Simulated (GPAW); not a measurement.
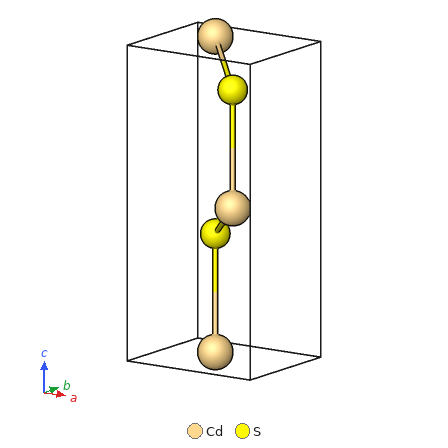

System: CdS, space group P6_3mc (No. 186). The picture shows the conventional cell.

Structure:
```cif
data_structure
_symmetry_space_group_name_H-M 'P 1'
_symmetry_Int_Tables_number 1
_cell_length_a 4.1500
_cell_length_b 4.1500
_cell_length_c 6.7370
_cell_angle_alpha 90.000
_cell_angle_beta 90.000
_cell_angle_gamma 120.000
_cell_volume 100.48
loop_
_atom_site_label
_atom_site_type_symbol
_atom_site_fract_x
_atom_site_fract_y
_atom_site_fract_z
_atom_site_occupancy
Cd1 Cd 0.66667 0.33333 0.50000 1
Cd2 Cd 0.33333 0.66667 0.00000 1
S1 S 0.66667 0.33333 0.87500 1
S2 S 0.33333 0.66667 0.37500 1
```

Method: PAW DFT in plane waves, on a grid or in atomic orbitals, no spin polarisation; energies at scaled volumes of the given cell, shape and fractions fixed, counted from the fit's minimum, third-order Birch-Murnaghan fit (GPAW 26.7.0). Level: PBE.

- k mesh: 7×7×4
- occupations: Fermi–Dirac
- smearing width: 0.05 eV
- potentials: GPAW PAW data sets (gpaw data 1.2.1)
- wave cutoff: 600 eV
- program settings: basis pw

Describe the result: the energy and pressure against volume. The volume takes the values 23.61, 24.12, 24.62, 25.12, 25.62, 26.13, 26.63 Å³/atom.

A third-order Birch–Murnaghan fit gives V0 = 25.94 Å³/atom, B0 = 53.8 GPa and B′ = 4.6. The energy is 41.85 meV/atom at volume 23.61 Å³/atom and 2.89 meV/atom at 26.63 Å³/atom; the lowest computed point is at volume 26.13 Å³/atom (0.21 meV/atom), in a single well. The pressure falls from 6.24 GPa at volume 23.61 Å³/atom to −1.36 GPa at 26.63 Å³/atom, and changes sign near 25.93 Å³/atom.

```
volume (Å³/atom)  energy (meV/atom)  pressure (GPa)
           23.61              41.85            6.24
           24.12              24.76            4.60
           24.62              12.53            3.14
           25.12               4.66            1.82
           25.62               0.68            0.64
           26.13               0.21           -0.41
           26.63               2.89           -1.36
```

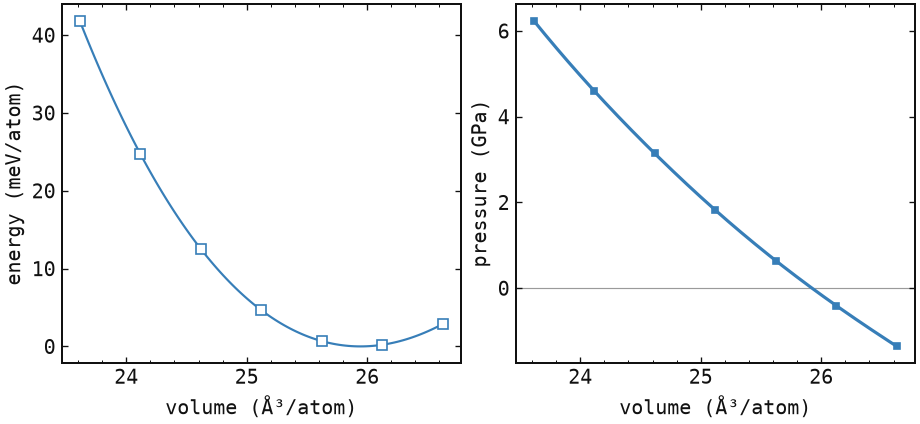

Limits of the calculation: the atomic fractions, and in a volume scan the shape, are frozen while scaling, which makes layered, chain and framework solids too stiff.

Time and hardware: the PBE equation of state behind this (4 atoms in its input) needed 6.7 min of wall time on one thread of Intel Xeon Platinum 8259CL (Skylake/Cascade Lake). The host was shared with other jobs, which can slow a run.
